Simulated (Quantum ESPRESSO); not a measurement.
## Run report: TaS2, relaxation of cell and atoms (part 1 of 3)

The run: relaxation of cell and atoms of TaS2 (3 atoms in the cell). Method and program: Kohn-Sham DFT of a periodic cell, vdW-DF3-opt2, PseudoDojo 0.4.1 SR PBE standard, no spin polarisation (Quantum ESPRESSO 7.5).

The structure derives from an entry of the Crystallography Open Database.

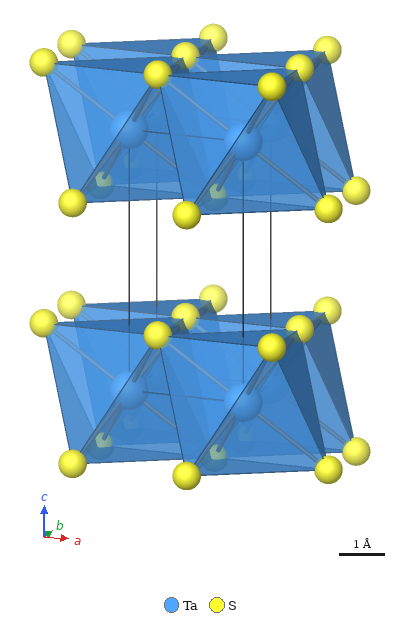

The structure as given in the input (polyhedral view of the cell of the calculation, seen slightly off an axis; polyhedra are completed across the faces of the cell). An atom can appear more than once, as a periodic image.

### Input file
```
&CONTROL
  calculation = 'vc-relax'
  prefix = 'pwscf'
  outdir = './tmp'
  pseudo_dir = './pseudo'
  tprnfor = .true.
  tstress = .true.
  disk_io = 'low'
  nstep = 40
  forc_conv_thr = 0.0004
  etot_conv_thr = 1d-05
/
&SYSTEM
  ibrav = 0
  nat = 3
  ntyp = 2
  ecutwfc = 58
  nbnd = 19
  input_dft = 'vdw-df3-opt2'
  occupations = 'smearing'
  smearing = 'fd'
  degauss = 0.00367493
/
&ELECTRONS
  conv_thr = 6d-10
  electron_maxstep = 120
  mixing_beta = 0.5
/
&IONS
  ion_dynamics = 'bfgs'
/
&CELL
  cell_dynamics = 'bfgs'
  press = 0
  press_conv_thr = 0.3
/
ATOMIC_SPECIES
Ta   180.9479 Ta.upf
S     32.0600 S.upf
CELL_PARAMETERS angstrom
   3.3500000000    0.0000000000    0.0000000000
  -1.6750000000    2.9011851027    0.0000000000
   0.0000000000    0.0000000000    5.8600000000
ATOMIC_POSITIONS crystal
Ta     0.0000000000    0.0000000000    0.0000000000
S      0.6666666667    0.3333333333    0.7500000000
S      0.3333333333    0.6666666667    0.2500000000
K_POINTS automatic
9 9 5 0 0 0
```

Hardware: 1 thread of INTEL XEON PLATINUM @ 2.30GHz (Emerald Rapids), 24 GiB of memory available, shared host.

Run as:
```bash
OMP_NUM_THREADS=1 pw.x -in pw.in > pw.out
```

### The program's output
```
This program is part of the open-source Quantum ESPRESSO suite
     for quantum simulation of materials; please cite
         "P. Giannozzi et al., J. Phys.:Condens. Matter 21 395502 (2009);
         "P. Giannozzi et al., J. Phys.:Condens. Matter 29 465901 (2017);
         "P. Giannozzi et al., J. Chem. Phys. 152 154105 (2020);
          URL
     in publications or presentations arising from this work. More details at

     IMPORTANT: XC functional enforced from input :
     Exchange-correlation= VDW-DF3-OPT2
                           (   1   4  46   0   4   0   0)
     Any further DFT definition will be discarded
     Please, verify this is what you really want

     Message from routine setup:
     using ibrav=0 with symmetry is DISCOURAGED, use correct ibrav instead

     G-vector sticks info
     --------------------
     sticks:   dense  smooth     PW     G-vecs:    dense   smooth      PW
     Sum         649     649    199                22937    22937    3755

     Using Slab Decomposition

     bravais-lattice index     =            0
     lattice parameter (alat)  =       6.3306  a.u.
     unit-cell volume          =     384.3390 (a.u.)^3
     number of atoms/cell      =            3
     number of atomic types    =            2
     number of electrons       =        25.00
     number of Kohn-Sham states=           19
     kinetic-energy cutoff     =      58.0000  Ry
     charge density cutoff     =     232.0000  Ry
     scf convergence threshold =      6.0E-10
     mixing beta               =       0.5000
     number of iterations used =            8  plain     mixing
     energy convergence thresh.=      1.0E-05
     force convergence thresh. =      4.0E-04
     press convergence thresh. =      3.0E-01
     Exchange-correlation= VDW-DF3-OPT2
                           (   1   4  46   0   4   0   0)
     nstep                     =           40

     celldm(1)=   6.330583  celldm(2)=   0.000000  celldm(3)=   0.000000
     celldm(4)=   0.000000  celldm(5)=   0.000000  celldm(6)=   0.000000

     crystal axes: (cart. coord. in units of alat)
               a(1) = (   1.000000   0.000000   0.000000 )
               a(2) = (  -0.500000   0.866025   0.000000 )
               a(3) = (   0.000000   0.000000   1.749254 )

     reciprocal axes: (cart. coord. in units 2 pi/alat)
               b(1) = (  1.000000  0.577350 -0.000000 )
               b(2) = (  0.000000  1.154701  0.000000 )
               b(3) = (  0.000000 -0.000000  0.571672 )

     PseudoPot. # 1 for Ta read from file:
     Ta.upf
     Pseudo is Norm-conserving + core correction, Zval = 13.0
     Generated using ONCVPSP code by D. R. Hamann
     Using radial grid of 1450 points,  8 beta functions with:
                l(1) =   0
                l(2) =   0
                l(3) =   1
                l(4) =   1
                l(5) =   2
                l(6) =   2
                l(7) =   3
                l(8) =   3

     PseudoPot. # 2 for S  read from file:
     S.upf
     Pseudo is Norm-conserving + core correction, Zval =  6.0
     Generated using ONCVPSP code by D. R. Hamann
     Using radial grid of 1146 points,  6 beta functions with:
                l(1) =   0
                l(2) =   0
                l(3) =   1
                l(4) =   1
                l(5) =   2
                l(6) =   2

     atomic species   valence    mass     pseudopotential
     Ta               13.00   180.94790     Ta( 1.00)
     S                 6.00    32.06000     S ( 1.00)

     12 Sym. Ops., with inversion, found

   Cartesian axes

     site n.     atom                  positions (alat units)
         1        Ta     tau(   1) = (   0.0000000   0.0000000   0.0000000  )
         2        S      tau(   2) = (   0.5000000   0.2886751   1.3119403  )
         3        S      tau(   3) = (  -0.0000000   0.5773503   0.4373134  )

     number of k points=    50  Fermi-Dirac smearing, width (Ry)=  0.0037
                       cart. coord. in units 2pi/alat
        k(    1) = (   0.0000000   0.0000000   0.0000000), wk =   0.0049383
        k(    2) = (   0.0000000   0.0000000   0.1143345), wk =   0.0098765
        k(    3) = (   0.0000000   0.0000000   0.2286689), wk =   0.0098765
        k(    4) = (   0.0000000   0.1283001   0.0000000), wk =   0.0296296
        k(    5) = (   0.0000000   0.1283001   0.1143345), wk =   0.0296296
        k(    6) = (   0.0000000   0.1283001   0.2286689), wk =   0.0296296
        k(    7) = (   0.0000000   0.2566001   0.0000000), wk =   0.0296296
        k(    8) = (   0.0000000   0.2566001   0.1143345), wk =   0.0296296
        k(    9) = (   0.0000000   0.2566001   0.2286689), wk =   0.0296296
        k(   10) = (   0.0000000   0.3849002   0.0000000), wk =   0.0296296
        k(   11) = (   0.0000000   0.3849002   0.1143345), wk =   0.0296296
        k(   12) = (   0.0000000   0.3849002   0.2286689), wk =   0.0296296
        k(   13) = (   0.0000000   0.5132002   0.0000000), wk =   0.0296296
        k(   14) = (   0.0000000   0.5132002   0.1143345), wk =   0.0296296
        k(   15) = (   0.0000000   0.5132002   0.2286689), wk =   0.0296296
        k(   16) = (   0.1111111   0.1924501   0.0000000), wk =   0.0296296
        k(   17) = (   0.1111111   0.1924501   0.1143345), wk =   0.0592593
        k(   18) = (   0.1111111   0.1924501   0.2286689), wk =   0.0592593
        k(   19) = (   0.1111111   0.3207501   0.0000000), wk =   0.0592593
        k(   20) = (   0.1111111   0.3207501   0.1143345), wk =   0.0592593
        k(   21) = (   0.1111111   0.3207501   0.2286689), wk =   0.0592593
        k(   22) = (   0.1111111   0.4490502   0.0000000), wk =   0.0592593
        k(   23) = (   0.1111111   0.4490502   0.1143345), wk =   0.0592593
        k(   24) = (   0.1111111   0.4490502   0.2286689), wk =   0.0592593
        k(   25) = (   0.1111111   0.5773503   0.0000000), wk =   0.0296296
        k(   26) = (   0.1111111   0.5773503   0.1143345), wk =   0.0592593
        k(   27) = (   0.1111111   0.5773503   0.2286689), wk =   0.0592593
        k(   28) = (   0.2222222   0.3849002   0.0000000), wk =   0.0296296
        k(   29) = (   0.2222222   0.3849002   0.1143345), wk =   0.0592593
        k(   30) = (   0.2222222   0.3849002   0.2286689), wk =   0.0592593
        k(   31) = (   0.2222222   0.5132002   0.0000000), wk =   0.0592593
        k(   32) = (   0.2222222   0.5132002   0.1143345), wk =   0.0592593
        k(   33) = (   0.2222222   0.5132002   0.2286689), wk =   0.0592593
        k(   34) = (   0.3333333   0.5773503   0.0000000), wk =   0.0098765
        k(   35) = (   0.3333333   0.5773503   0.1143345), wk =   0.0197531
        k(   36) = (   0.3333333   0.5773503   0.2286689), wk =   0.0197531
        k(   37) = (   0.0000000   0.1283001  -0.1143345), wk =   0.0296296
        k(   38) = (   0.0000000   0.1283001  -0.2286689), wk =   0.0296296
        k(   39) = (   0.0000000   0.2566001  -0.1143345), wk =   0.0296296
        k(   40) = (   0.0000000   0.2566001  -0.2286689), wk =   0.0296296
        k(   41) = (   0.0000000   0.3849002  -0.1143345), wk =   0.0296296
        k(   42) = (   0.0000000   0.3849002  -0.2286689), wk =   0.0296296
        k(   43) = (   0.0000000   0.5132002  -0.1143345), wk =   0.0296296
        k(   44) = (   0.0000000   0.5132002  -0.2286689), wk =   0.0296296
        k(   45) = (  -0.1111111   0.3207501  -0.1143345), wk =   0.0592593
        k(   46) = (  -0.1111111   0.3207501  -0.2286689), wk =   0.0592593
        k(   47) = (  -0.1111111   0.4490502  -0.1143345), wk =   0.0592593
        k(   48) = (  -0.1111111   0.4490502  -0.2286689), wk =   0.0592593
        k(   49) = (  -0.2222222   0.5132002  -0.1143345), wk =   0.0592593
        k(   50) = (  -0.2222222   0.5132002  -0.2286689), wk =   0.0592593

     Dense  grid:    22937 G-vectors     FFT dimensions: (  32,  32,  54)

     Initial potential from superposition of free atoms

     starting charge      24.9990, renormalised to      25.0000

     %%%%%%%%%%%%%%%%%%%%%%%%%%%%%%%%%%%%%%%%%%%%%%%%%%%%%%%%%%%%%%%%%%%%%%%%
     %                                                                      %
     % You are using vdW-DF, which was implemented by the Thonhauser group. %
     % Please cite the following two papers that made this development      %
     % possible and the two reviews that describe the various versions:     %
     %                                                                      %
     %   T. Thonhauser et al., PRL 115, 136402 (2015).                      %
     %   T. Thonhauser et al., PRB 76, 125112 (2007).                       %
     %   K. Berland et al., Rep. Prog. Phys. 78, 066501 (2015).             %
     %   D.C. Langreth et al., J. Phys.: Condens. Matter 21, 084203 (2009). %
     %                                                                      %
     % If you are calculating stress with vdW-DF, please also cite:         %
     %                                                                      %
     %   R. Sabatini et al., J. Phys.: Condens. Matter 24, 424209 (2012).   %
     %                                                                      %
     %%%%%%%%%%%%%%%%%%%%%%%%%%%%%%%%%%%%%%%%%%%%%%%%%%%%%%%%%%%%%%%%%%%%%%%%

     %%%%%%%%%%%%%%%%%%%%%%%%%%%%%%%%%%%%%%%%%%%%%%%%%%%%%%%%%%%%%%%%%%%%%%%%
     %                                                                      %
     %  vdW-DF NEWS:                                                        %
     %                                                                      %
     %  * vdW-DF3 is now available. DOI: 10.1021/acs.jctc.0c00471           %
     %    use with input_dft = 'vdW-DF3-opt1' or 'vdW-DF3-opt2'             %
     %                                                                      %
     %  * Unscreened and range-separated hybrid vdW-DF-cx functionals       %
     %    DOI: 10.1063/1.4986522 and 10.1088/1361-648X/ac2ad2               %
     %    use with input_dft = 'vdW-DF-cx0'    and 'vdW-DF-ahcx'            %
     %  * Unscreened and range-separated hybrid vdW-DF2-b86r functionals    %
     %    DOI: 10.1063/1.4986522 and DOI: 10.1103/PhysRevX.12.041003        %
     %    use with input_dft = 'vdW-DF2-br0' and 'vdW-DF2-ahbr'             %
     %                                                                      %
     %%%%%%%%%%%%%%%%%%%%%%%%%%%%%%%%%%%%%%%%%%%%%%%%%%%%%%%%%%%%%%%%%%%%%%%%

     Starting wfcs are   18 randomized atomic wfcs +    1 random wfcs

     Self-consistent Calculation

     iteration #  1     ecut=    58.00 Ry     beta= 0.50
     Davidson diagonalization with overlap
     ethr =  1.00E-02,  avg # of iterations =  5.0

     Threshold (ethr) on eigenvalues was too large:
     Diagonalizing with lowered threshold

     Davidson diagonalization with overlap
     ethr =  4.63E-04,  avg # of iterations =  2.2

     total energy              =    -174.63645575 Ry
     estimated scf accuracy    <       0.12318194 Ry

     iteration #  2     ecut=    58.00 Ry     beta= 0.50
     Davidson diagonalization with overlap
     ethr =  4.93E-04,  avg # of iterations =  2.0

     total energy              =    -174.64919763 Ry
     estimated scf accuracy    <       0.05054172 Ry

     iteration #  3     ecut=    58.00 Ry     beta= 0.50
     Davidson diagonalization with overlap
     ethr =  2.02E-04,  avg # of iterations =  2.7

     total energy              =    -174.66162148 Ry
     estimated scf accuracy    <       0.02272785 Ry

     iteration #  4     ecut=    58.00 Ry     beta= 0.50
     Davidson diagonalization with overlap
     ethr =  9.09E-05,  avg # of iterations =  1.3

     total energy              =    -174.66459293 Ry
     estimated scf accuracy    <       0.00062815 Ry

     iteration #  5     ecut=    58.00 Ry     beta= 0.50
     Davidson diagonalization with overlap
     c_bands:  1 eigenvalues not converged
     ethr =  2.51E-06,  avg # of iterations =  6.2

     total energy              =    -174.66465569 Ry
     estimated scf accuracy    <       0.00010577 Ry

     iteration #  6     ecut=    58.00 Ry     beta= 0.50
     Davidson diagonalization with overlap
     ethr =  4.23E-07,  avg # of iterations =  1.9

     total energy              =    -174.66467556 Ry
     estimated scf accuracy    <       0.00000131 Ry

     iteration #  7     ecut=    58.00 Ry     beta= 0.50
     Davidson diagonalization with overlap
     ethr =  5.24E-09,  avg # of iterations =  3.6

     total energy              =    -174.66467619 Ry
     estimated scf accuracy    <       0.00000008 Ry

     iteration #  8     ecut=    58.00 Ry     beta= 0.50
     Davidson diagonalization with overlap
     ethr =  3.09E-10,  avg # of iterations =  3.1

     total energy              =    -174.66467622 Ry
     estimated scf accuracy    <          3.9E-09 Ry

     iteration #  9     ecut=    58.00 Ry     beta= 0.50
     Davidson diagonalization with overlap
     ethr =  1.55E-11,  avg # of iterations =  3.2

     total energy              =    -174.66467622 Ry
     estimated scf accuracy    <          1.0E-09 Ry

     iteration # 10     ecut=    58.00 Ry     beta= 0.50
     Davidson diagonalization with overlap
     ethr =  4.04E-12,  avg # of iterations =  2.0

     End of self-consistent calculation

          k = 0.0000 0.0000 0.0000 (  2901 PWs)   bands (ev):

   -58.1104 -24.6325 -24.5975 -24.5975  -4.5778  -2.4905   3.5692   6.2955
     6.2955   9.2335   9.7771   9.7771  10.5603  10.5603  10.8085  14.6420
    14.6420  15.7825  16.0650

          k = 0.0000 0.0000 0.1143 (  2889 PWs)   bands (ev):

   -58.1104 -24.6326 -24.5975 -24.5975  -4.4983  -2.6551   3.9171   6.3053
     6.3053   8.3800   9.7277   9.7277  10.5503  10.5503  11.3243  14.7828
    14.7828  15.7799  16.6006

          k = 0.0000 0.0000 0.2287 (  2865 PWs)   bands (ev):

   -58.1104 -24.6327 -24.5975 -24.5975  -4.3391  -2.9417   4.6650   6.3215
     6.3215   7.1945   9.6506   9.6506  10.5336  10.5336  11.7496  15.0249
    15.0249  15.9972  17.4655

          k = 0.0000 0.1283 0.0000 (  2877 PWs)   bands (ev):

   -58.1088 -24.6343 -24.6254 -24.6058  -4.3854  -2.5017   3.8000   6.0050
     6.3973   8.5016   9.1101   9.3477  10.5677  11.2639  11.2738  14.2683
    14.6210  16.7152  16.8782

          k = 0.0000 0.1283 0.1143 (  2888 PWs)   bands (ev):

   -58.1088 -24.6343 -24.6254 -24.6058  -4.3085  -2.6478   4.0996   5.9866
     6.3885   8.3534   8.7460   9.1349  10.6276  11.2651  11.7574  14.4202
    14.5445  16.5732  17.4152

          k = 0.0000 0.1283 0.2287 (  2867 PWs)   bands (ev):

   -58.1088 -24.6343 -24.6255 -24.6058  -4.1486  -2.9163   4.8113   5.7573
     6.4076   7.8184   8.3781   9.0603  10.6728  11.2531  12.2177  14.4721
    14.7750  16.7739  17.9755

          k = 0.0000 0.2566 0.0000 (  2877 PWs)   bands (ev):

   -58.1049 -24.7257 -24.6268 -24.6075  -3.8643  -2.5266   4.4150   5.5900
     6.5810   6.6735   8.4598   8.9930  10.2113  11.9453  11.9940  14.6239
    14.8371  17.6209  18.1230

          k = 0.0000 0.2566 0.1143 (  2875 PWs)   bands (ev):
```

Time and hardware: the vdW-DF3-opt2 cell relaxation behind this (3 atoms in its input) took 6.2 min of wall time on one thread of Intel Xeon Platinum 8581C (Emerald Rapids). The machine was shared, so the time is rough.
